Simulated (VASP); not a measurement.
Geometry relaxation, with input and output: SnO2 (part 2 of 4)

The same run, continued: SnO2 (Pa-3, 12 atoms in the cell); Kohn-Sham DFT of a periodic cell, LDA, VASP PAW LDA potentials, recommended, no spin polarisation (VASP 6.6.1); cutoff 600 eV, 4×4×4 k-mesh, Gaussian smearing of 0.02 eV. The structure derives from a Materials Project entry.

Geometry of the input (Å; fractional positions):
```
5.1753  0.0000  0.0000
0.0000  5.1753  0.0000
0.0000  0.0000  5.1753
Sn 0.0000  0.0000  0.0000
Sn 0.5000  0.0000  0.5000
Sn 0.5000  0.5000  0.0000
Sn 0.0000  0.5000  0.5000
O  0.6611  0.8389  0.1611
O  0.8389  0.1611  0.6611
O  0.1611  0.6611  0.8389
O  0.3389  0.3389  0.3389
O  0.6611  0.6611  0.6611
O  0.8389  0.3389  0.1611
O  0.1611  0.8389  0.3389
O  0.3389  0.1611  0.8389
```

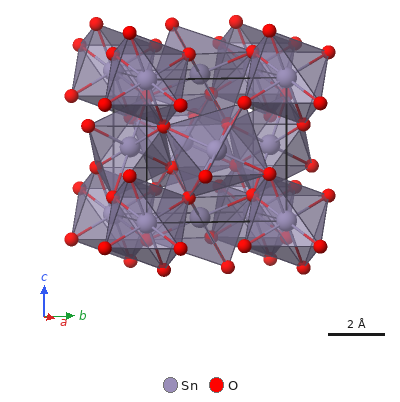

**Figure 1.** The structure as given in the input (polyhedral view of the cell of the calculation, seen at an oblique angle; polyhedra are completed across the faces of the cell). An atom can appear more than once, as a periodic image.

**Parts of OUTCAR, continued**
```
   k-points           NKPTS =     11   k-points in BZ     NKDIM =     11   number of bands    NBANDS=     62
   number of dos      NEDOS =    301   number of ions     NIONS =     12
   total plane-waves  NPLWV =  74088
   dimension x,y,z NGX =    42 NGY =   42 NGZ =   42
   dimension x,y,z NGXF=    84 NGYF=   84 NGZF=   84
   ions per type =               4   8
   NGX,Y,Z   is equivalent  to a cutoff of  13.49, 13.49, 13.49 a.u.
   NGXF,Y,Z  is equivalent  to a cutoff of  26.98, 26.98, 26.98 a.u.
 SYSTEM =  unknown system
   PREC   = accura    normal or accurate (medium, high low for compatibility)
   ISTART =      0    job   : 0-new  1-cont  2-samecut
   ICHARG =      2    charge: 1-file 2-atom 10-const
   ISPIN  =      1    spin polarized calculation?
   LNONCOLLINEAR =      F non collinear calculations
   LSORBIT =      F    spin-orbit coupling
   LASPH  =      T    aspherical Exc in radial PAW
   ENCUT  =  600.0 eV  44.10 Ry    6.64 a.u.  10.34 10.34 10.34*2*pi/ulx,y,z
   NELM   =     60;   NELMIN=  2; NELMDL= -5     # of ELM steps
   EDIFF  = 0.1E-05   stopping-criterion for ELM
   LREAL  =      F    real-space projection
   EDIFFG = -.1E-01   stopping-criterion for IOM
   NSW    =     40    number of steps for IOM
   IBRION =      2    ionic relax: 0-MD 1-quasi-New 2-CG
   NFREE  =      1    steps in history (QN), initial steepest desc. (CG)
   ISIF   =      3    stress and relaxation
   ISYM   =      2    0-nonsym 1-usesym 2-fastsym
   POTIM  = 0.5000    time-step for ionic-motion
   TEBEG  =    0.0;   TEEND  =   0.0 temperature during run
   PSTRESS=    0.0 pullay stress
   NELECT =     104.0000    total number of electrons
   NUPDOWN=      -1.0000    fix difference up-down
   EMIN   =  10.00;   EMAX   =-10.00  energy-range for DOS
   EFERMI =   0.00;   METHOD = LEGACY
   ISMEAR =     0;   SIGMA  =   0.02  broadening in eV -4-tet -1-fermi 0-gaus
   EFERMI_NEDOS =   21; number of points for ismear=-14 and -15
   IALGO  =     38    algorithm
   IMIX   =      4    mixing-type and parameters
     AMIX     =   0.40;   BMIX     =  1.00
     AMIX_MAG =   1.60;   BMIX_MAG =  1.00
  volume/ion in A,a.u.               =      11.55        77.95
  Fermi-wavevector in a.u.,A,eV,Ry     =   1.487604  2.811165 30.109240  2.212967
  Thomas-Fermi vector in A             =   2.600744
   LORBIT       =      0    0 simple, 1 ext, 2 COOP (PROOUT), +10 PAW based schemes
   GGA     = CA    functional components
   LHFCALC =     F    Hartree Fock is set to
   AEXX    =    0.0000 exact exchange contribution
   IVDW    =     0    specifies the selected vdW correction
   LEPSILON=     F    determine dielectric tensor
   LRPA    =     F    only Hartree local field effects (RPA)
 conjugate gradient relaxation of ions
 non-spin polarized calculation
 Gauss-broadening in eV      SIGMA  =   0.02
  energy-cutoff  :      600.00
  volume of cell :      138.61
 maximum number of plane-waves:      4680
 NGX is ok and might be reduce to    42
   NGX = 21   NGY = 21   NGZ = 21

--------------------------------------- Ionic step        1  -------------------------------------------

 number of electron     104.0000000 magnetization

 Free energy of the ion-electron system (eV)
  ---------------------------------------------------
  ext. energy  EPLUGINS =         0.00000000
  ---------------------------------------------------
  free energy    TOTEN  =       -83.44694713 eV

  energy without entropy =      -83.44694713  energy(sigma->0) =      -83.44694713

------------------------ aborting loop because EDIFF is reached ----------------------------------------

  FORCE on cell =-STRESS in cart. coord.  units (eV):
  Direction    XX          YY          ZZ          XY          YZ          ZX
  --------------------------------------------------------------------------------------
  -------------------------------------------------------------------------------------
  Total      -10.2898859    -10.2898859    -10.2898859      0.0000000      0.0000000      0.0000000
  in kB     -118.9393682   -118.9393682   -118.9393682      0.0000000      0.0000000      0.0000000
  external PRESSURE =    -118.9393682 kB  Pullay stress =       0.0000000 kB

 VOLUME and BASIS-vectors are now :
 -----------------------------------------------------------------------------
  energy-cutoff  :      600.00
  volume of cell :      138.61
      direct lattice vectors                 reciprocal lattice vectors
     5.175256000  0.000000000  0.000000000     0.193227156  0.000000000  0.000000000
     0.000000000  5.175256000  0.000000000     0.000000000  0.193227156  0.000000000
     0.000000000  0.000000000  5.175256000     0.000000000  0.000000000  0.193227156

 POSITION                                       TOTAL-FORCE (eV/Angst)
 -----------------------------------------------------------------------------------
      0.00000      0.00000      0.00000         0.000000      0.000000      0.000000
      2.58763      0.00000      2.58763         0.000000      0.000000      0.000000
      2.58763      2.58763      0.00000         0.000000      0.000000      0.000000
      0.00000      2.58763      2.58763         0.000000      0.000000      0.000000
      3.42135      4.34153      0.83372         0.022519     -0.022519      0.022519
      4.34153      0.83372      3.42135        -0.022519      0.022519      0.022519
      0.83372      3.42135      4.34153         0.022519      0.022519     -0.022519
      1.75390      1.75390      1.75390        -0.022519     -0.022519     -0.022519
      3.42135      3.42135      3.42135         0.022519      0.022519      0.022519
      4.34153      1.75390      0.83372        -0.022519     -0.022519      0.022519
      0.83372      4.34153      1.75390         0.022519     -0.022519     -0.022519
      1.75390      0.83372      4.34153        -0.022519      0.022519     -0.022519
 -----------------------------------------------------------------------------------
    total drift:                                0.000000      0.000000     -0.000000

  FREE ENERGIE OF THE ION-ELECTRON SYSTEM (eV)
  ---------------------------------------------------
  free  energy   TOTEN  =       -83.4469471317 eV

  energy  without entropy=      -83.4469471317  energy(sigma->0) =      -83.44694713

--------------------------------------- Ionic step        2  -------------------------------------------

 number of electron     103.9999989 magnetization

------------------------ aborting loop because EDIFF is reached ----------------------------------------

  FORCE on cell =-STRESS in cart. coord.  units (eV):
  Direction    XX          YY          ZZ          XY          YZ          ZX
  --------------------------------------------------------------------------------------
  -------------------------------------------------------------------------------------
  Total       14.0473480     14.0473480     14.0473480     -0.0000000     -0.0000000      0.0000000
  in kB      184.3117927    184.3117927    184.3117927     -0.0000000     -0.0000000      0.0000000
  external PRESSURE =     184.3117927 kB  Pullay stress =       0.0000000 kB

 VOLUME and BASIS-vectors are now :
 -----------------------------------------------------------------------------
  energy-cutoff  :      600.00
  volume of cell :      122.11
      direct lattice vectors                 reciprocal lattice vectors
     4.961167992 -0.000000000  0.000000000     0.201565438 -0.000000000  0.000000000
     0.000000000  4.961167992 -0.000000000     0.000000000  0.201565438 -0.000000000
    -0.000000000  0.000000000  4.961167992     0.000000000  0.000000000  0.201565438

 POSITION                                       TOTAL-FORCE (eV/Angst)
 -----------------------------------------------------------------------------------
      0.00000      0.00000     -0.00000        -0.000000     -0.000000      0.000000
      2.48058     -0.00000      2.48058        -0.000000     -0.000000      0.000000
      2.48058      2.48058     -0.00000        -0.000000      0.000000      0.000000
     -0.00000      2.48058      2.48058         0.000000     -0.000000      0.000000
      3.28086      4.16089      0.80028        -0.063245      0.063245     -0.063245
      4.16089      0.80028      3.28086         0.063245     -0.063245     -0.063245
      0.80028      3.28086      4.16089        -0.063245     -0.063245      0.063245
      1.68031      1.68031      1.68031         0.063245      0.063245      0.063245
      3.28086      3.28086      3.28086        -0.063245     -0.063245     -0.063245
      4.16089      1.68031      0.80028         0.063245      0.063245     -0.063245
      0.80028      4.16089      1.68031        -0.063245      0.063245      0.063245
      1.68031      0.80028      4.16089         0.063245     -0.063245      0.063245
 -----------------------------------------------------------------------------------
    total drift:                                0.000000     -0.000000     -0.000000

  FREE ENERGIE OF THE ION-ELECTRON SYSTEM (eV)
  ---------------------------------------------------
  free  energy   TOTEN  =       -83.3010070681 eV

  energy  without entropy=      -83.3010070681  energy(sigma->0) =      -83.30100707

--------------------------------------- Ionic step        3  -------------------------------------------

 number of electron     104.0000031 magnetization

------------------------ aborting loop because EDIFF is reached ----------------------------------------

  FORCE on cell =-STRESS in cart. coord.  units (eV):
  Direction    XX          YY          ZZ          XY          YZ          ZX
  --------------------------------------------------------------------------------------
  -------------------------------------------------------------------------------------
  Total       -0.1641538     -0.1641538     -0.1641538     -0.0000000      0.0000000      0.0000000
  in kB       -2.0115419     -2.0115419     -2.0115419     -0.0000000      0.0000000      0.0000000
  external PRESSURE =      -2.0115419 kB  Pullay stress =       0.0000000 kB

 VOLUME and BASIS-vectors are now :
 -----------------------------------------------------------------------------
  energy-cutoff  :      600.00
  volume of cell :      130.75
      direct lattice vectors                 reciprocal lattice vectors
     5.075484422 -0.000000000  0.000000000     0.197025528 -0.000000000  0.000000000
     0.000000000  5.075484422 -0.000000000     0.000000000  0.197025528 -0.000000000
    -0.000000000  0.000000000  5.075484422     0.000000000  0.000000000  0.197025528

 POSITION                                       TOTAL-FORCE (eV/Angst)
 -----------------------------------------------------------------------------------
     -0.00000      0.00000      5.07548        -0.000000     -0.000000      0.000000
      2.53774     -0.00000      2.53774        -0.000000     -0.000000      0.000000
      2.53774      2.53774      5.07548        -0.000000     -0.000000      0.000000
     -0.00000      2.53774      2.53774        -0.000000     -0.000000      0.000000
      3.35586      4.25736      0.81812        -0.012107      0.012107     -0.012107
      4.25736      0.81812      3.35586         0.012107     -0.012107     -0.012107
      0.81812      3.35586      4.25736        -0.012107     -0.012107      0.012107
      1.71962      1.71962      1.71962         0.012107      0.012107      0.012107
      3.35586      3.35586      3.35586        -0.012107     -0.012107     -0.012107
      4.25736      1.71962      0.81812         0.012107      0.012107     -0.012107
      0.81812      4.25736      1.71962        -0.012107      0.012107      0.012107
      1.71962      0.81812      4.25736         0.012107     -0.012107      0.012107
 -----------------------------------------------------------------------------------
    total drift:                                0.000000      0.000000     -0.000000

  FREE ENERGIE OF THE ION-ELECTRON SYSTEM (eV)
  ---------------------------------------------------
  free  energy   TOTEN  =       -83.7616604123 eV

  energy  without entropy=      -83.7616604123  energy(sigma->0) =      -83.76166041

--------------------------------------- Ionic step        4  -------------------------------------------

 number of electron     104.0000032 magnetization

------------------------ aborting loop because EDIFF is reached ----------------------------------------

  FORCE on cell =-STRESS in cart. coord.  units (eV):
  Direction    XX          YY          ZZ          XY          YZ          ZX
  --------------------------------------------------------------------------------------
  -------------------------------------------------------------------------------------
  Total        0.0450174      0.0450174      0.0450174     -0.0000000     -0.0000000      0.0000000
  in kB        0.5522941      0.5522941      0.5522941     -0.0000000     -0.0000000      0.0000000
  external PRESSURE =       0.5522941 kB  Pullay stress =       0.0000000 kB

 VOLUME and BASIS-vectors are now :
 -----------------------------------------------------------------------------
  energy-cutoff  :      600.00
  volume of cell :      130.59
      direct lattice vectors                 reciprocal lattice vectors
     5.073488989 -0.000000000  0.000000000     0.197103020 -0.000000000  0.000000000
     0.000000000  5.073488989 -0.000000000     0.000000000  0.197103020 -0.000000000
    -0.000000000  0.000000000  5.073488989     0.000000000  0.000000000  0.197103020

 POSITION                                       TOTAL-FORCE (eV/Angst)
 -----------------------------------------------------------------------------------
      0.00000      0.00000     -0.00000        -0.000000     -0.000000      0.000000
      2.53674     -0.00000      2.53674        -0.000000     -0.000000      0.000000
      2.53674      2.53674     -0.00000        -0.000000      0.000000      0.000000
     -0.00000      2.53674      2.53674         0.000000     -0.000000      0.000000
      3.35456      4.25568      0.81781        -0.012907      0.012907     -0.012907
      4.25568      0.81781      3.35456         0.012907     -0.012907     -0.012907
      0.81781      3.35456      4.25568        -0.012907     -0.012907      0.012907
      1.71893      1.71893      1.71893         0.012907      0.012907      0.012907
      3.35456      3.35456      3.35456        -0.012907     -0.012907     -0.012907
      4.25568      1.71893      0.81781         0.012907      0.012907     -0.012907
      0.81781      4.25568      1.71893        -0.012907      0.012907      0.012907
      1.71893      0.81781      4.25568         0.012907     -0.012907      0.012907
```

Cost: the LDA cell relaxation behind this (12 atoms in its input) took 2.9 min (wall time) on 4 MPI ranks of AMD EPYC 7R13 (Zen 3). The command was `mpirun -np 4 vasp_std > vasp.out`. The host was shared, so the time is rough.
